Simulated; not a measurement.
**HfO$_{2}$: geometry relaxation (part 4 of 4)**

Continued. System: HfO$_{2}$ (slab, 9 atoms in the cell). Method: DFT, PBEsol, plane waves, PAW, no spin polarisation; cutoff 420 eV, 1×1×1 k-mesh, Gaussian smearing of 0.05 eV. The structure derives from an entry of the Crystallography Open Database. Some settings of this run were made unusual or wrong on purpose. The input holds or restrains some coordinates.

Geometry of the input (Å; fractional positions):
```
3.5666  0.0000  0.0000
0.0000  3.5666  0.0000
0.0000  0.0000  23.3049
O  0.5000  0.0000  0.3647
O  0.0000  0.5000  0.3647
Hf 0.5000  0.5000  0.4188
O  0.0000  0.5000  0.4729
O  0.5000  0.0000  0.4729
Hf 0.0000  0.0000  0.5271
O  0.5000  0.0000  0.5812
O  0.0000  0.5000  0.5812
Hf 0.5000  0.5000  0.6353
```

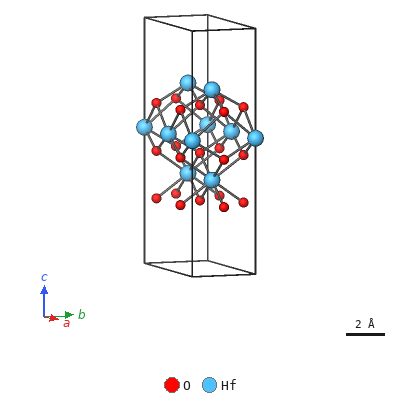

The geometry at step 4 of the log (ball-and-stick view of the 2 × 1 repeat of the cell, with the vacuum cut short, seen slightly off an axis).

```
SCF converged after 7 iterations
Free energy (F): -50167.274979 eV
Harris-Foulkes:  -50167.274979 eV  (|F-HF|=1.07e-7)
Internal energy: -50167.198455 eV  (E = F + TS)
E sigma→0 (E₀):  -50167.236717 eV
Entropy (-TS):   -0.076524 eV (-8.503 meV/atom)
Fermi energy:    0.825116 eV
Dipole field:    D = 0.059802 V/Å  (p = 0.097972 e·Å, saw-weighted, corrected)
Work function:   Φ+ = 7.0678 eV   Φ− = 8.4614 eV
Levels:          The Fermi level and band energies are counted from a zero that moves with the ramp; work functions are not
--- Per-component energies (eV) ---
  E_band       = -1801.970972
  E_kinetic    = 2304.593497
  E_local      = -188003.944329  (includes V_loc(G=0)·N_el)
  E_nonlocal   = -3422.226147
  E_hartree    = 92304.992960
  E_xc         = -1324.013613
  E_vxc        = -1351.085002  (∫ρ·V_xc dr)
  E_paw        = -21329.407588  (= ΣΔE_a)
  E_vpaw       = 4061.634635  (= ΣTr[D̂ρ^β])
  E_aug_tail   = 0.014689  (compensation charges beyond the density's cutoff)
  E_efield     = 0.002929  (sawtooth field / dipole correction)
  E_vefield    = -0.924778  (∫n·V_field dr)
  E_ewald      = 69298.824145
  E_core_change = 3.965002  (= ΣΔE_core)
  E_smearing   = -0.076524  (= −TS)
  E_closure    = 0.000000  (closes the sum)
  Σ components = -50167.274979   (vs F -50167.274979, Δ=0.00e0)
--- Forces (eV/Å), atoms counted from 1 ---
  atom   1  O     -0.00000000     0.00000000     2.56372291
  atom   2  O      0.00000000     0.00000000     2.56372291
  atom   3  Hf     0.00000000     0.00000000    -8.75419517
  atom   4  O     -0.00000000     0.00000000     1.80172037
  atom   5  O     -0.00000000     0.00000000     1.80172037
  atom   6  Hf     0.00000000     0.00000000     0.00137443
  atom   7  O     -0.00000000     0.00000000     0.00327776
  atom   8  O     -0.00000000     0.00000000     0.00327776
  atom   9  Hf    -0.00000000     0.00000000     0.01532898
  max |Σ_I F_I| component: 4.97e-5 eV/Å
--- Band table (eV) ---
  k-point 0: bands = ["-62.9614", "-62.6526", "-61.2059", "-31.8290", "-31.6741", "-31.6741", "-31.3806", "-31.3806", "-31.2269", "-30.0251", "-29.8698", "-29.8698", "-20.5194", "-19.4572", "-19.2286", "-18.6346", "-16.2517", "-14.9254", "-12.9147", "-12.9147", "-12.8411", "-12.8153", "-12.8153", "-12.8078", "-12.7533", "-12.6406", "-12.6406", "-12.5672", "-12.5250", "-12.5250", "-12.5082", "-12.4641", "-11.1605", "-11.1605", "-11.0945", "-11.0758", "-11.0758", "-11.0746", "-10.9834", "-8.0047", "-7.3009", "-7.3009", "-6.8105", "-6.4451", "-6.4451", "-5.5763", "-4.4594", "-3.7570", "-3.7570", "-3.1741", "-3.1741", "-2.1935", "-2.1935", "-1.5749", "-0.3126", "0.8034", "0.8129", "0.8129", "1.9576", "2.3535", "3.0896", "3.4132", "3.8589", "4.4438", "5.0923", "5.1057", "5.7549", "5.7549", "6.8668"]
--- Relaxed structure (6 steps of the walk, 6 accepted, 0 SCFs on fresh bases) ---
  F+E_penalty+E_count = -50167.27497894 eV   max|allowed force component| = 1.533e-2 eV/Å
  atoms:
    - { symbol: O, position: [0.5, 0.0, 0.36473043] }
    - { symbol: O, position: [0.0, 0.5, 0.36473043] }
    - { symbol: Hf, position: [0.5, 0.5, 0.41883825799999996] }
    - { symbol: O, position: [0.0, 0.5, 0.472946086] }
    - { symbol: O, position: [0.5, 0.0, 0.472946086] }
    - { symbol: Hf, position: [-6.328047839159001e-36, 0.0, 0.5192787635964606] }
    - { symbol: O, position: [0.5, 0.0, 0.5819038110226824] }
    - { symbol: O, position: [-1.2824843620695575e-34, 0.5, 0.5819038110226824] }
    - { symbol: Hf, position: [0.5, 0.5, 0.6246827612424622] }
```

Trajectory as extended XYZ (Å, eV, eV/Å), 6 frames, from step=1 to step=6
```
9
Lattice="3.5666 0.0000 0.0000 0.0000 3.5666 0.0000 0.0000 0.0000 23.3049" Properties=species:S:1:pos:R:3:forces:R:3 step=1 energy=-50166.03878
O     1.7833    0.0000    8.5000    0.0000   0.0000   1.4589
O     0.0000    1.7833    8.5000    0.0000   0.0000   1.4589
Hf    1.7833    1.7833    9.7610    0.0000   0.0000  -3.9972
O     0.0000    1.7833   11.0220    0.0000   0.0000   2.0755
O     1.7833    0.0000   11.0220    0.0000   0.0000   2.0755
Hf    0.0000    0.0000   12.2829    0.0000   0.0000  -4.0781
O     1.7833    0.0000   13.5439    0.0000   0.0000   2.8502
O     0.0000    1.7833   13.5439    0.0000   0.0000   2.8502
Hf    1.7833    1.7833   14.8049    0.0000   0.0000  -4.6940
9
Lattice="3.5666 0.0000 0.0000 0.0000 3.5666 0.0000 0.0000 0.0000 23.3049" Properties=species:S:1:pos:R:3:forces:R:3 step=2 energy=-50167.13830
O     1.7833    0.0000    8.5000    0.0000   0.0000   2.2378
O     0.0000    1.7833    8.5000    0.0000   0.0000   2.2378
Hf    1.7833    1.7833    9.7610    0.0000   0.0000  -7.1822
O     0.0000    1.7833   11.0220    0.0000   0.0000   2.4435
O     1.7833    0.0000   11.0220    0.0000   0.0000   2.4435
Hf    0.0000    0.0000   12.1855    0.0000   0.0000  -2.7443
O     1.7833    0.0000   13.5717    0.0000   0.0000   0.7716
O     0.0000    1.7833   13.5717    0.0000   0.0000   0.7716
Hf    1.7833    1.7833   14.6102    0.0000   0.0000  -0.9813
9
Lattice="3.5666 0.0000 0.0000 0.0000 3.5666 0.0000 0.0000 0.0000 23.3049" Properties=species:S:1:pos:R:3:forces:R:3 step=3 energy=-50167.14798
O     1.7833    0.0000    8.5000    0.0000   0.0000   2.7919
O     0.0000    1.7833    8.5000    0.0000   0.0000   2.7919
Hf    1.7833    1.7833    9.7610    0.0000   0.0000  -9.9998
O     0.0000    1.7833   11.0220    0.0000   0.0000   0.7836
O     1.7833    0.0000   11.0220    0.0000   0.0000   0.7836
Hf    0.0000    0.0000   12.0226    0.0000   0.0000   2.9919
O     1.7833    0.0000   13.5331    0.0000   0.0000  -0.5363
O     0.0000    1.7833   13.5331    0.0000   0.0000  -0.5363
Hf    1.7833    1.7833   14.4996    0.0000   0.0000   0.9301
9
Lattice="3.5666 0.0000 0.0000 0.0000 3.5666 0.0000 0.0000 0.0000 23.3049" Properties=species:S:1:pos:R:3:forces:R:3 step=4 energy=-50167.27385
O     1.7833    0.0000    8.5000    0.0000   0.0000   2.5922
O     0.0000    1.7833    8.5000    0.0000   0.0000   2.5922
Hf    1.7833    1.7833    9.7610    0.0000   0.0000  -8.8877
O     0.0000    1.7833   11.0220    0.0000   0.0000   1.7646
O     1.7833    0.0000   11.0220    0.0000   0.0000   1.7646
Hf    0.0000    0.0000   12.0957    0.0000   0.0000   0.2854
O     1.7833    0.0000   13.5657    0.0000   0.0000  -0.0548
O     0.0000    1.7833   13.5657    0.0000   0.0000  -0.0548
Hf    1.7833    1.7833   14.5615    0.0000   0.0000  -0.0002
9
Lattice="3.5666 0.0000 0.0000 0.0000 3.5666 0.0000 0.0000 0.0000 23.3049" Properties=species:S:1:pos:R:3:forces:R:3 step=5 energy=-50167.27498
O     1.7833    0.0000    8.5000    0.0000   0.0000   2.5635
O     0.0000    1.7833    8.5000    0.0000   0.0000   2.5635
Hf    1.7833    1.7833    9.7610    0.0000   0.0000  -8.7534
O     0.0000    1.7833   11.0220    0.0000   0.0000   1.8014
O     1.7833    0.0000   11.0220    0.0000   0.0000   1.8014
Hf    0.0000    0.0000   12.1017    0.0000   0.0000   0.0013
O     1.7833    0.0000   13.5612    0.0000   0.0000   0.0035
O     0.0000    1.7833   13.5612    0.0000   0.0000   0.0035
Hf    1.7833    1.7833   14.5582    0.0000   0.0000   0.0154
9
Lattice="3.5666 0.0000 0.0000 0.0000 3.5666 0.0000 0.0000 0.0000 23.3049" Properties=species:S:1:pos:R:3:forces:R:3 step=6 energy=-50167.27498
O     1.7833    0.0000    8.5000    0.0000   0.0000   2.5637
O     0.0000    1.7833    8.5000    0.0000   0.0000   2.5637
Hf    1.7833    1.7833    9.7610    0.0000   0.0000  -8.7542
O     0.0000    1.7833   11.0220    0.0000   0.0000   1.8017
O     1.7833    0.0000   11.0220    0.0000   0.0000   1.8017
Hf    0.0000    0.0000   12.1017    0.0000   0.0000   0.0014
O     1.7833    0.0000   13.5612    0.0000   0.0000   0.0033
O     0.0000    1.7833   13.5612    0.0000   0.0000   0.0033
Hf    1.7833    1.7833   14.5582    0.0000   0.0000   0.0153
```
